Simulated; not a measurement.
# O: what the fields show

Input file:

```
crystal:
  lattice:
    - [-6.5739991993, 0.0, -5.9152565098]
    - [3.1843049268, 0.0, -8.6765107]
    - [-3.2869995997, -8.6314176502, -2.9576282549]
  atoms:
    - { symbol: O, position: [0.7418715768, 0.557014017, 0.164227868] }
    - { symbol: O, position: [0.7418715768, 0.2236806837, 0.164227868] }
    - { symbol: O, position: [0.7418715768, 0.8903473504, 0.164227868] }
    - { symbol: O, position: [0.2418715768, 0.557014017, 0.164227868] }
    - { symbol: O, position: [0.2418715768, 0.2236806837, 0.164227868] }
    - { symbol: O, position: [0.2418715768, 0.8903473504, 0.164227868] }
    - { symbol: O, position: [0.4918715768, 0.557014017, 0.664227868] }
    - { symbol: O, position: [0.4918715768, 0.2236806837, 0.664227868] }
    - { symbol: O, position: [0.4918715768, 0.8903473504, 0.664227868] }
    - { symbol: O, position: [0.9918715768, 0.557014017, 0.664227868] }
    - { symbol: O, position: [0.9918715768, 0.2236806837, 0.664227868] }
    - { symbol: O, position: [0.9918715768, 0.8903473504, 0.664227868] }
    - { symbol: O, position: [0.5939005552, 0.6096526496, 0.164227868] }
    - { symbol: O, position: [0.5939005552, 0.2763193163, 0.164227868] }
    - { symbol: O, position: [0.5939005552, 0.942985983, 0.164227868] }
    - { symbol: O, position: [0.0939005552, 0.6096526496, 0.164227868] }
    - { symbol: O, position: [0.0939005552, 0.2763193163, 0.164227868] }
    - { symbol: O, position: [0.0939005552, 0.942985983, 0.164227868] }
    - { symbol: O, position: [0.3439005552, 0.6096526496, 0.664227868] }
    - { symbol: O, position: [0.3439005552, 0.2763193163, 0.664227868] }
    - { symbol: O, position: [0.3439005552, 0.942985983, 0.664227868] }
    - { symbol: O, position: [0.8439005552, 0.6096526496, 0.664227868] }
    - { symbol: O, position: [0.8439005552, 0.2763193163, 0.664227868] }
    - { symbol: O, position: [0.8439005552, 0.942985983, 0.664227868] }
    - { symbol: O, position: [0.5081284232, 0.7763193163, 0.335772132] }
    - { symbol: O, position: [0.5081284232, 0.442985983, 0.335772132] }
    - { symbol: O, position: [0.5081284232, 0.1096526496, 0.335772132] }
    - { symbol: O, position: [0.0081284232, 0.7763193163, 0.335772132] }
    - { symbol: O, position: [0.0081284232, 0.442985983, 0.335772132] }
    - { symbol: O, position: [0.0081284232, 0.1096526496, 0.335772132] }
    - { symbol: O, position: [0.2581284232, 0.7763193163, 0.835772132] }
    - { symbol: O, position: [0.2581284232, 0.442985983, 0.835772132] }
    - { symbol: O, position: [0.2581284232, 0.1096526496, 0.835772132] }
    - { symbol: O, position: [0.7581284232, 0.7763193163, 0.835772132] }
    - { symbol: O, position: [0.7581284232, 0.442985983, 0.835772132] }
    - { symbol: O, position: [0.7581284232, 0.1096526496, 0.835772132] }
    - { symbol: O, position: [0.6560994448, 0.7236806837, 0.335772132] }
    - { symbol: O, position: [0.6560994448, 0.3903473504, 0.335772132] }
    - { symbol: O, position: [0.6560994448, 0.057014017, 0.335772132] }
    - { symbol: O, position: [0.1560994448, 0.7236806837, 0.335772132] }
    - { symbol: O, position: [0.1560994448, 0.3903473504, 0.335772132] }
    - { symbol: O, position: [0.1560994448, 0.057014017, 0.335772132] }
    - { symbol: O, position: [0.4060994448, 0.7236806837, 0.835772132] }
    - { symbol: O, position: [0.4060994448, 0.3903473504, 0.835772132] }
    - { symbol: O, position: [0.4060994448, 0.057014017, 0.835772132] }
    - { symbol: O, position: [0.9060994448, 0.7236806837, 0.835772132] }
    - { symbol: O, position: [0.9060994448, 0.3903473504, 0.835772132] }
    - { symbol: O, position: [0.9060994448, 0.057014017, 0.835772132] }
basis:
  ecutwfc: 420
  xc_grid: 2
kpoints:
  mp_grid: { grid: [2, 2, 2], shift: [0.0, 0.0, 0.0] }
hamiltonian:
  xc: pbe
  dispersion: d3bj
scf:
  occupations: { method: gaussian, width: 0.01 }
output:
  forces: true
  stress: true
  eigenvalues: true
  write_density: true
  write_potential: true
  elf: true
  volumetric_format: npy
```

Launched as:

```sh
dft run input.yaml --threads 4 --pin off --max-ram 6144MiB --backend cpu --events-out ev --progress --plain --runs-dir out
```

Space group P2/c; a cell that goes back to a database of computed crystals (as listed there, or changed since), not necessarily the ambient phase.

Computed with an electronic-structure code, DFT PBE+D3(BJ), scalar-relativistic, plane waves, PAW.

The density is the valence pseudo-density of a PAW calculation; it isn't the true density close to the nuclei.

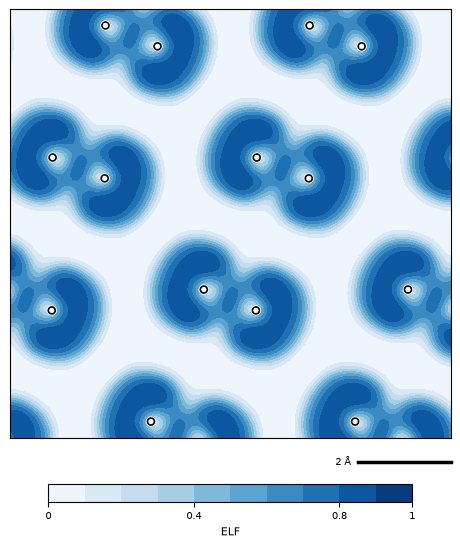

Figure 1. ELF on the (001) plane of the calculation cell. Circles mark the nuclei in the plane (O).

What do the fields say about this system?

Answer.
- Atoms in the plane: O.
- O–O (1.21 Å): the ELF peaks at about 0.75 between the atoms (inside overlapping PAW spheres, so only a guide): a covalent bond.
- The ELF also peaks beside O, away from the bonds: lone-pair regions.

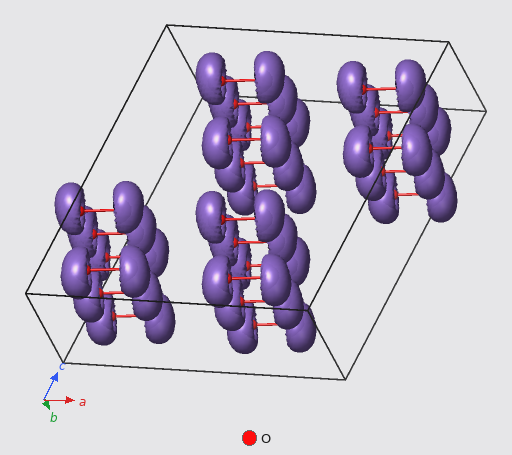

Figure 2. Isosurface of the electron localisation function at 0.8 (purple), seen at an oblique angle. Core shells and regions of very low density are left out. Sticks mark near contacts.

Where are the electrons localised?

Answer. The surface consists of 48 lobes on O, pointing away from the bonds (lone pairs, which may merge into one lobe), counted in one cell of 48 atoms. Any copies at cell faces, edges or corners count once.

Does the calculation give a band gap?

Answer. It is gapped, with a Kohn–Sham gap of 1.0 eV on the k-point mesh, an upper bound to the gap of this method.

Time and hardware: a run of the PBE+D3(BJ) single point behind this (48 atoms in its input) took 13 s of wall time on 4 threads of Arm Neoverse V2, with a peak memory of 2.6 GiB. The host was shared, and the program was a development build.
